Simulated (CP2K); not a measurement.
**CrBr2: 6 runs along one coordinate**

System: CrBr2 (C2/m, 3 atoms in the cell).
Method: Kohn-Sham DFT of a periodic cell, PBE, GTH-PBE with UZH-TZVP basis (short-range sets on d metals), spin-polarised (CP2K 2026.2).

The 6 runs differ only in the geometry, by an even scaling of the cell at fixed fractional positions. The structure derives from a Materials Project entry.

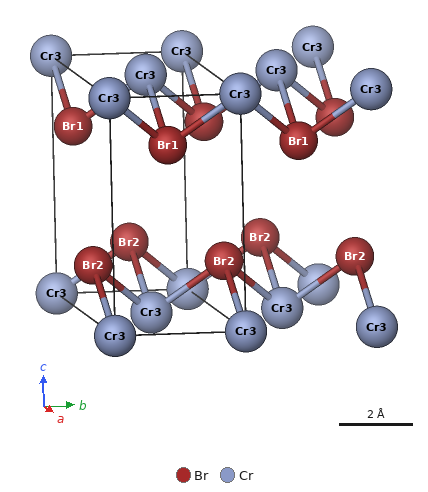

Figure 1. The structure of run 4 (ball-and-stick view of the cell 2 times as large as that of the calculation, set on its symmetry axes, repeated 1 × 2 × 1, seen slightly off an axis; atoms are numbered from 1 in the order of the input).

### Input of run 4
```
&GLOBAL
  PROJECT crbr2_eos
  RUN_TYPE ENERGY_FORCE
  PRINT_LEVEL LOW
&END GLOBAL
&FORCE_EVAL
  METHOD QS
  STRESS_TENSOR ANALYTICAL
  &DFT
    BASIS_SET_FILE_NAME BASIS_MOLOPT_UZH
    BASIS_SET_FILE_NAME BASIS_MOLOPT_UCL
    POTENTIAL_FILE_NAME POTENTIAL_UZH
    UKS T
    MULTIPLICITY 5
    WFN_RESTART_FILE_NAME previous-RESTART.kp
    &MGRID
      CUTOFF 500
      REL_CUTOFF 60
      NGRIDS 4
    &END MGRID
    &QS
      METHOD GPW
      EPS_DEFAULT 1.0E-10
    &END QS
    &KPOINTS
      SCHEME MONKHORST-PACK 8 8 4
      GAMMA_CENTERED T
      SYMMETRY T
      SYMMETRY_BACKEND SPGLIB
    &END KPOINTS
    &SCF
      SCF_GUESS RESTART
      EPS_SCF 1.0E-6
      MAX_SCF 150
      ADDED_MOS 15 19
      CHOLESKY OFF
      EPS_EIGVAL 1.0E-7
      &DIAGONALIZATION ON
        ALGORITHM STANDARD
      &END DIAGONALIZATION
      &MIXING ON
        METHOD PULAY_MIXING
        ALPHA 0.4
        BETA 1.5
        NBUFFER 6
      &END MIXING
      &SMEAR ON
        METHOD FERMI_DIRAC
        ELECTRONIC_TEMPERATURE 580.23
      &END SMEAR
    &END SCF
    &XC
      &XC_FUNCTIONAL PBE
      &END XC_FUNCTIONAL
    &END XC
    &PRINT
      &KPOINTS ON
      &END KPOINTS
      &MULLIKEN ON
      &END MULLIKEN
      &MO ON
        ENERGIES T
        OCCUPATION_NUMBERS T
        &EACH
          QS_SCF 0
        &END EACH
        ADD_LAST NUMERIC
      &END MO
    &END PRINT
  &END DFT
  &SUBSYS
    &CELL
      A 4.1959758889 0.0000000000 0.0000000000
      B 2.5766538053 3.3116565080 0.0000000000
      C -0.6572898133 -0.3213992476 6.5087680824
      PERIODIC XYZ
    &END CELL
    &COORD
      SCALED
      Br  0.3542260000 0.3542260000 0.7667720000
      Br  0.6457740000 0.6457740000 0.2332280000
      Cr  0.0000000000 0.0000000000 0.0000000000
    &END COORD
    &KIND Br
      BASIS_SET TZVP-MOLOPT-PBE-GTH-q7
      POTENTIAL GTH-PBE-q7
    &END KIND
    &KIND Cr
      BASIS_SET TZVP-MOLOPT-SR-GTH-q14
      POTENTIAL GTH-PBE-q14
      POTENTIAL_FILE_NAME GTH_POTENTIALS
      MAGNETIZATION 3.0
    &END KIND
    &PRINT
      &ATOMIC_COORDINATES ON
      &END ATOMIC_COORDINATES
      &CELL ON
      &END CELL
    &END PRINT
  &END SUBSYS
  &PRINT
    &FORCES ON
    &END FORCES
    &STRESS_TENSOR ON
    &END STRESS_TENSOR
  &END PRINT
&END FORCE_EVAL
```

Command:
```bash
OMP_NUM_THREADS=1 cp2k.psmp -i crbr2_eos.inp -o crbr2_eos.out
```

Lattice vectors (Å) and fractional positions of run 4:
```
   4.195976    0.000000    0.000000
   2.576654    3.311657    0.000000
  -0.657290   -0.321399    6.508768
Br  0.354226  0.354226  0.766772
Br  0.645774  0.645774  0.233228
Cr  0.000000  0.000000  0.000000
```

Run 5 differs from it as follows:
```diff
-      A 4.1959758889 0.0000000000 0.0000000000
-      B 2.5766538053 3.3116565080 0.0000000000
-      C -0.6572898133 -0.3213992476 6.5087680824
+      A 4.2232232490 0.0000000000 0.0000000000
+      B 2.5933857923 3.3331613737 0.0000000000
+      C -0.6615580486 -0.3234863141 6.5510339945
```

### Results, with one run withheld

| run | volume per atom (Å³) | free energy per atom, from the lowest run given (meV) | pressure (GPa) | gap on the mesh (eV) |
| --- | --- | --- | --- | --- |
| 1 | 27.783 | 12.55 | 2.68 | 0.56 |
| 2 | 28.374 | 4.54 | 1.68 | 0.56 |
| 3 | 28.966 | 0.02 | 0.79 | 0.57 |
| 4 | 30.148 | 0.00 | −0.72 | 0.57 |
| 5 | 30.739 | ? | ? | ? |
| 6 | 31.330 | 9.96 | −1.93 | 0.57 |

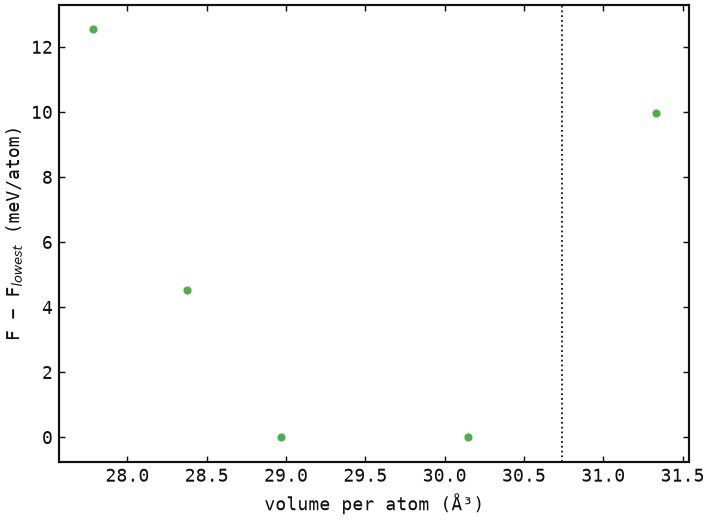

Figure 2. Free energy per atom of the runs given; the dotted line marks run 5.

What should run 5 give?

A cubic polynomial in V^(−2/3) (the Birch–Murnaghan form), fitted to the 5 runs given, misses them by under 0.01 meV per atom. With x = V^(−2/3) − 0.10528 Å⁻², it reads F = −1.078 + 934.37 x + 7.1933e+05 x² + 2.1466e+06 x³ (meV per atom). At run 5 it gives 3.87 meV per atom, and the run itself gives 3.87. The slope of the fit gives a pressure −dF/dV of −1.36 GPa there, and the run prints −1.36 GPa. The fit has its minimum at 29.548 Å³ per atom, where V d²F/dV² gives 37.7 GPa. Cell shape and fractional positions are held, so this is the stiffness under even scaling; the relaxed bulk modulus wasn't computed and can be far lower in a crystal of layers, chains or molecules like this one.

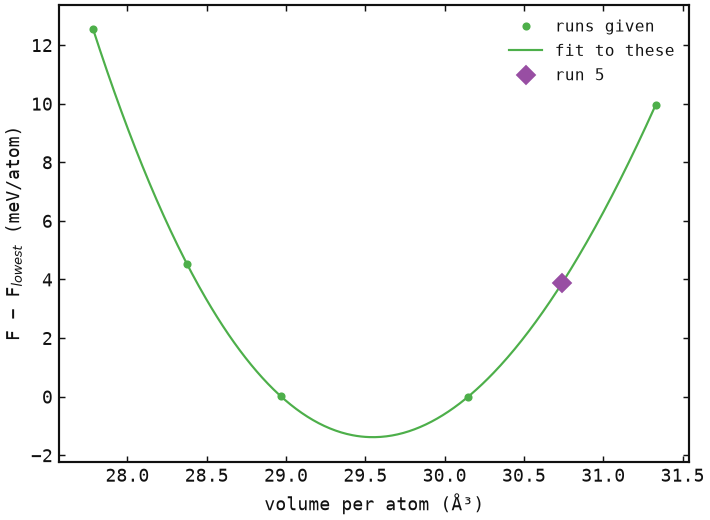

Figure 3. The fit and the withheld run.

### Some lines of the output (run 5)
```
[...]
 CELL_REF| Volume [angstrom^3]:                                        92.216839
                        Smear method:                                FERMI_DIRAC
  Step     Update method      Time    Convergence         Total energy    Change
  Fermi energy:                                                 0.10922731629952
  Total energy:                                              -113.75415692425911
  Total energy (extrapolated to T->0):                       -113.75415370542329
 MO| E(Fermi):            0.109227 a.u.          2.972226 eV
 MO| Band gap:            0.166272 a.u.          4.524493 eV
 MO| Band gap:            0.166287 a.u.          4.524895 eV
 MO| Band gap:            0.159564 a.u.          4.341960 eV
 MO| Band gap:            0.162671 a.u.          4.426515 eV
 MO| Band gap:            0.175065 a.u.          4.763764 eV
 MO| Band gap:            0.173818 a.u.          4.729819 eV
 MO| Band gap:            0.167761 a.u.          4.565012 eV
```

Time and hardware: 6 timed runs behind this (PBE single point; inputs of 3 atoms) needed 47 to 62 s of wall time each (median 57 s), on one thread of Intel Xeon Platinum 8488C (Sapphire Rapids). The hosts were shared, so the times are rough.
